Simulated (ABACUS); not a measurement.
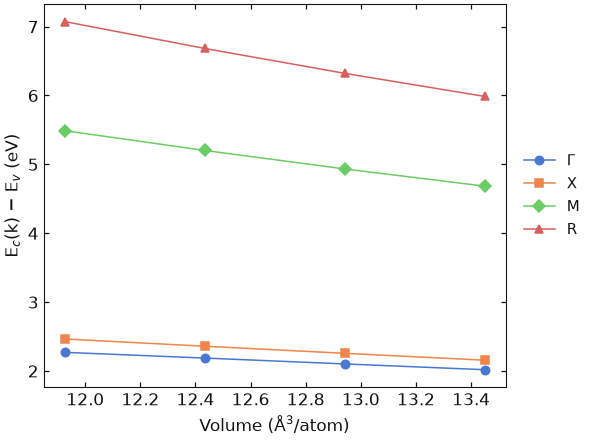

Lowest conduction level at each named k point, counted from the valence-band top at R.

System: cubic perovskite-type KTaO3, space group Pm-3m (No. 221), 5 atoms in the cell. The cell is scaled uniformly. Method: PBEsol, PseudoDojo NC SR 0.4 PBEsol stringent, no spin polarisation, no spin-orbit coupling, 6×6×6 k mesh, 1796 eV cutoff, Fermi-Dirac smearing of 0.05 eV (ABACUS).

Question: How does each level move from 11.93 Å³/atom to 13.45 Å³/atom?

Answer: Γ falls by 0.25 eV, X falls by 0.30 eV, M falls by 0.81 eV and R falls by 1.08 eV.

Question: Which of these conduction levels is lowest, and does that change?

Answer: The lowest is the one at Γ, over the whole range, so among these points the gap stays indirect.

Question: What are the deformation potentials dE/d ln V?

Answer: Straight lines against ln V have slopes of −2.1 eV at Γ, −2.6 eV at X, −6.7 eV at M and −9.0 eV at R.

The values:
```
       volume  Γ (eV)  X (eV)  M (eV)  R (eV)  pressure (GPa)
11.93 Å³/atom    2.27    2.46    5.49    7.07            13.1
12.43 Å³/atom    2.19    2.36    5.20    6.68             3.2
12.94 Å³/atom    2.10    2.26    4.93    6.32            −4.7
13.45 Å³/atom    2.02    2.16    4.68    5.99           −11.1
```

Spin-orbit coupling is left out, which matters for Ta. LDA, GGA and most meta-GGA functionals understate gaps.

Cost: 4 timed runs behind this (PBEsol equation of state; inputs of 5 atoms) needed 16 to 18 s of wall time each, on 4 MPI ranks of AMD EPYC 9R45 (Zen 5). The hosts were shared with other jobs, which can slow a run.
